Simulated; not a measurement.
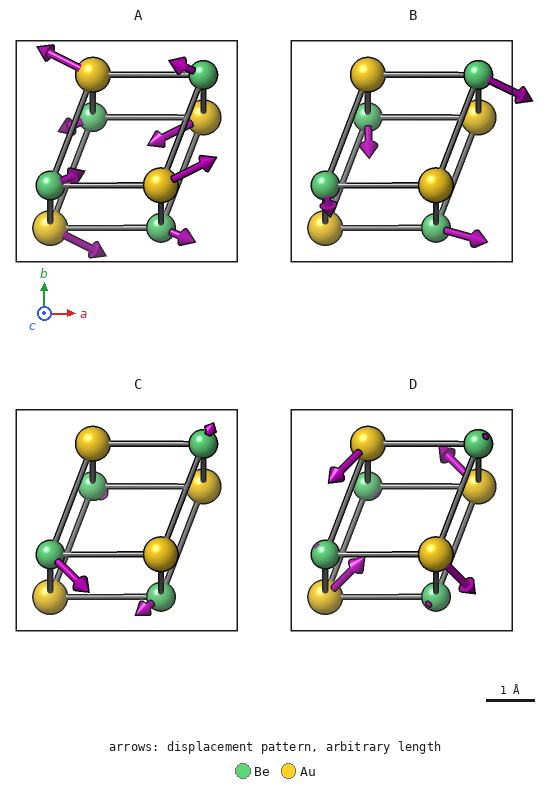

Four optical modes of solid BeAu at the zone centre, in no order (one member of each degenerate set). The purple arrows are the displacements of the atoms (eigenvector over the root of the mass), of arbitrary overall length and sign. A ball-and-stick model of the cell of the calculation, seen along the c axis.

Method: DFT LDA, scalar-relativistic, plane waves, PAW. (plane-wave cutoff 420 eV; k-point mesh 8 × 8 × 8; occupations fermi dirac; smearing width 0.15 eV; no spin polarisation)

The frequencies depend somewhat on the k-mesh and the smearing.

Q: Order them from the lowest to the highest frequency (imaginary ones first).

A: D (71 cm⁻¹), A (105 cm⁻¹), B (307 cm⁻¹), C (418 cm⁻¹). D, A: Atoms of one kind move against one another, with no net shift of any sublattice. A, E: Atoms of one kind move against one another, with no net shift of any sublattice; the kinetic energy is shared as Au 99 %, Be 1 %. B, T: The Au atoms hardly move; the kinetic energy is shared as Be 96 %, Au 4 %. C, T: The Au atoms hardly move; the kinetic energy is shared as Be 97 %, Au 3 %. The crystal is metallic in this run.

Time and hardware: the LDA phonon run behind this took 7.1 min of wall time on 2 threads of Intel Xeon at 2.5 GHz (Skylake/Cascade Lake), with a peak memory of 3.5 GiB. The command was `dft run input.yaml --threads 2 --pin off --max-ram 6144MiB --backend cpu --events-out ev --progress --plain --runs-dir out`. The host was shared with other jobs. The program was a development build.
